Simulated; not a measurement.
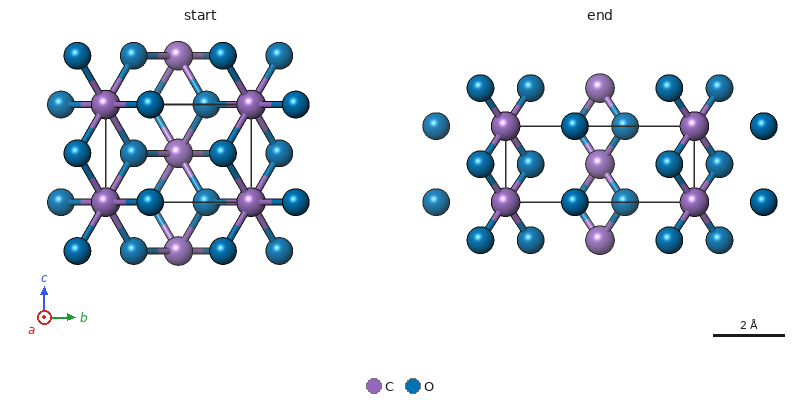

The structure of solid CO$_{2}$ (a generated structure, set up in P4_2/mnm) (coarse preliminary run) before (left) and after (right) a relaxation, at one scale.

The picture is a ball-and-stick view of the cell of the calculation, seen along the a axis.

Case: Sn → C on all its sites, cell and atoms relaxed.

Method: DFT PBE, scalar-relativistic, plane waves, PAW. Set-up: plane-wave cutoff 420 eV; k-point mesh 6 × 6 × 8; occupations gaussian; smearing width 0.1 eV; no spin polarisation; cell and atoms relaxed; force threshold 0.05 eV/Å; at most 60 steps.

**What changed between the two?**

Over 15 accepted moves (20 points after the start) the energy falls by 5.897 eV per cell of the calculation. The largest force component goes from 0.43 to 0.0059 eV/Å. Pressure: −37.87 GPa at the start and 0.28 GPa at the end. The line search rejected the trial step at point 16 of the run, counted from 0. At 4 points the geometry stayed and the basis and grid were re-selected for the new cell (energy shift of 0.358 eV per cell of the calculation at most each time). The largest moves relative to the cell, 0.46 Å, are those of O atoms. C stays in place. The drawn cell changes as follows: a = b 4.110 → 5.333 Å (+29.7 %), c 2.757 → 2.147 Å (−22.1 %); the volume changes by +31.1 %. Near-neighbour distances that change, for instance: C–O 1.782 → 2.770 Å, C–O 1.779 → 1.468 Å. Near contacts open: C–O (1.78 → 2.77 Å). Among the angles between lasting bonds that change: C–O–C 101.6° → 94.0°, O–C–O 101.6° → 94.0°, O–C–O 78.4° → 86.0°. The space group stays P4_2/mnm (No. 136). The run took 75 s on 1 thread of Intel(R) Xeon(R) Processor @ 2.70GHz, with other jobs on the host, peak memory 0.38 GiB.
